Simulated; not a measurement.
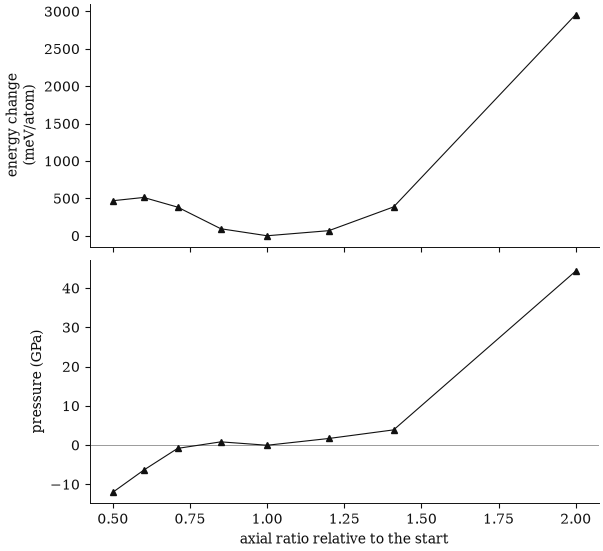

How it was computed, with an electronic-structure code: deformation of a crystal at fixed volume, lengths along the axis scaled against those across it, fractional coordinates fixed, by plane-wave density functional theory with PAW datasets, free energies less that of the undisturbed cell, pressure positive in compression; scalar-relativistic. Level: r2SCAN, no spin polarisation.

```json
{"setting": "wave cutoff", "value": "500 eV"}
{"setting": "k mesh", "value": "26×26×26"}
{"setting": "occupations", "value": "Gaussian"}
{"setting": "smearing width", "value": "0.15 eV"}
{"setting": "k shift", "value": "(0, 0, 0) (mesh steps)"}
{"setting": "start", "value": "relaxed"}
{"setting": "path", "value": "trigonal"}
{"setting": "axis direction", "value": "(0.5774, 0.5774, 0.5774) (Cartesian unit vector)"}
```

The given structure:
```
CELL_PARAMETERS angstrom
0.00000 2.19827 2.19827
2.19827 0.00000 2.19827
2.19827 2.19827 0.00000
ATOMIC_POSITIONS crystal
Ta 0.50000 0.50000 0.50000
N 0.00000 0.00000 0.00000
```

**Figure.** Energy change and pressure against relative axial ratio for TaN, space group Fm-3m (No. 225).

The energy change is 468 meV/atom at relative axial ratio 0.50 and 2957 meV/atom at 2.00; the lowest computed point is at relative axial ratio 1.00 (0 meV/atom); the curve passes over a maximum at 0.60 (512 meV/atom) and turns down again towards the edge of the range. The pressure goes from −12.0 GPa at relative axial ratio 0.50 to 44.3 GPa at 2.00, not monotonically, and changes sign near 0.78.

Time and hardware: 8 of the runs behind this (r2SCAN single point; inputs of 2 atoms) took 19 to 82 s of wall time each (median 40 s), on one thread of Intel Xeon Platinum 8488C (Sapphire Rapids). Launch command: `dft run input.yaml --threads 1 --pin off --max-ram 2560MiB --backend cpu --events-out ev --progress --plain --runs-dir out`. The hosts were shared, so the times are rough. The program was a development build.
